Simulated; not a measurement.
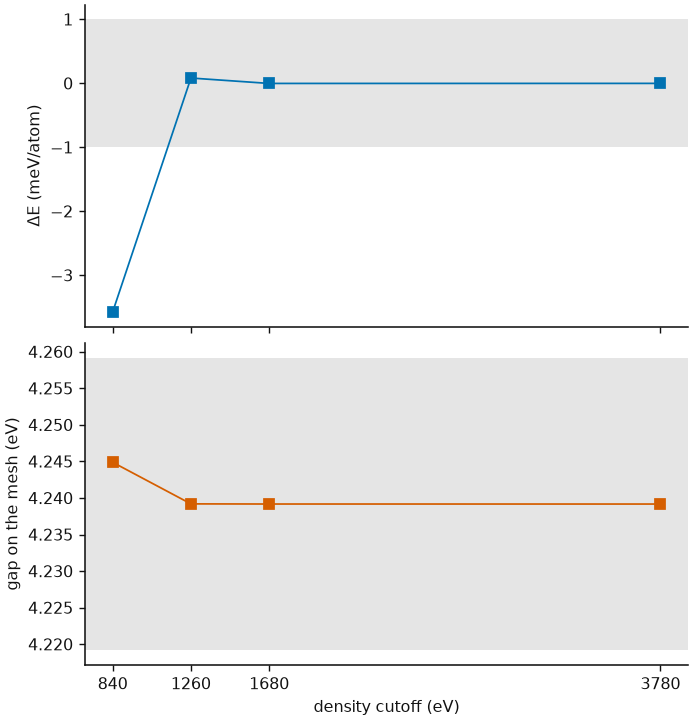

Scan of the density cutoff.
- system: Al2O3 (Cmc2_1, 10 atoms in the cell)
- method: unnamed code, DFT PBEsol, scalar-relativistic, plane waves, PAW; cutoff 420 eV, 6×6×6 k-mesh, Gaussian smearing of 0.02 eV
ΔE is the free energy less its value at the largest setting, 3780 eV.
Dashed lines or grey bands mark the tolerance: 1 meV/atom and 0.02 eV.

Question: What is enough for the free energy to 1 meV/atom?

Answer: The free energy is within 1 meV/atom of the largest setting's value from 1260 eV on. It is off by −3.6 meV/atom at 840 eV.

Question: And the gap on the mesh, to 0.02 eV?

Answer: The gap on the mesh is within 0.02 eV of the largest setting's value at every setting shown, 840 eV included. The largest deviation is 0.006 eV.

Timing: 4 timed runs behind this (PBEsol single point; inputs of 10 atoms) took 19 to 28 s of wall time each, on 2 threads of Arm Neoverse N1. The hosts were shared, and the program was a development build.
